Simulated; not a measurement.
System: SiO₂, space group P4_12_12, 12 atoms in the cell.

```
Si O
1.0
     4.98200    0.00000    0.00000
     0.00000    4.98200    0.00000
     0.00000    0.00000    6.96300
Si O
4 8
Direct
  0.79897 0.20103 0.75000
  0.70103 0.70103 0.50000
  0.20103 0.79897 0.25000
  0.29897 0.29897 0.00000
  0.10347 0.23989 0.82187
  0.26011 0.60347 0.07187
  0.89653 0.76011 0.32187
  0.73989 0.39653 0.57187
  0.60347 0.26011 0.92813
  0.76011 0.89653 0.67813
  0.39653 0.73989 0.42813
  0.23989 0.10347 0.17813
```

PBEsol, built-in PAW, no spin polarisation, no spin-orbit coupling, 6×6×4 k mesh, 420 eV cutoff.

Predict the main features of the band structure and density of states. The path is Γ–X–M–Γ–Z–R–A–Z|X–R|M–A.

The material is gapped. The gap along this path is 5.71 eV and direct: both edges lie at Γ. The top valence level at Γ is a single band, not degenerate (spin aside). The top valence band spans 0.6 eV and the lowest conduction band 3.5 eV. The direct gaps are 7.34 eV at Z, 9.26 eV at M and 8.23 eV at R.

The cell was measured hot, at 340 K. The PAW data sets were made with another functional. LDA, GGA and most meta-GGA functionals understate gaps. The cell is at 4 GPa in this functional. The usual form of SiO2 is α-quartz.

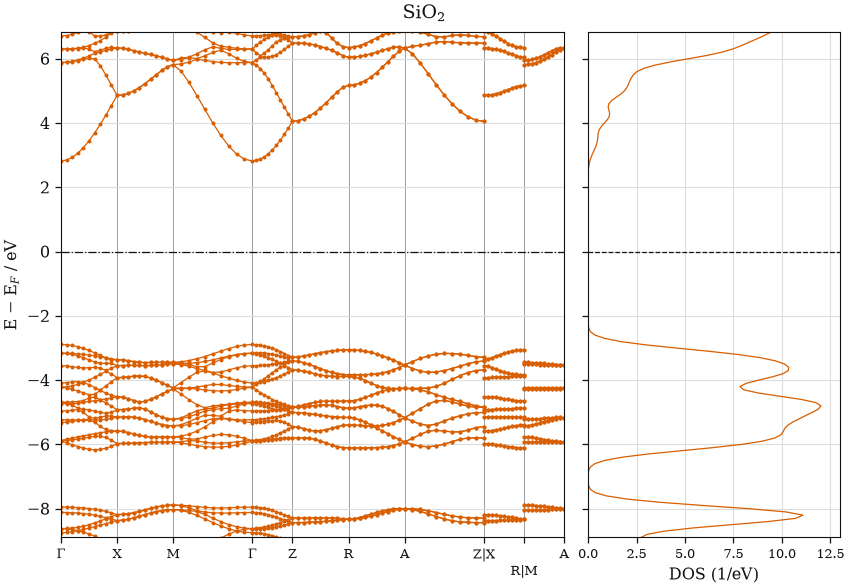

Band structure and density of states. Energies are counted from the Fermi level. The DOS curve is built from the levels of the k mesh with Gaussians 0.55 eV wide, which also blur the band edges; ripples of that width can come from the mesh.

Run time: the PBEsol band structure behind this (12 atoms in its input) needed 59 s of wall time on 4 threads of Intel Xeon at 2.5 GHz (Skylake/Cascade Lake), with a peak memory of 0.86 GiB. The command was `dft run input.yaml --threads 4 --pin off --max-ram 11264MiB --backend cpu --events-out ev --progress --plain --runs-dir out`. The host was shared, and the program was a development build.
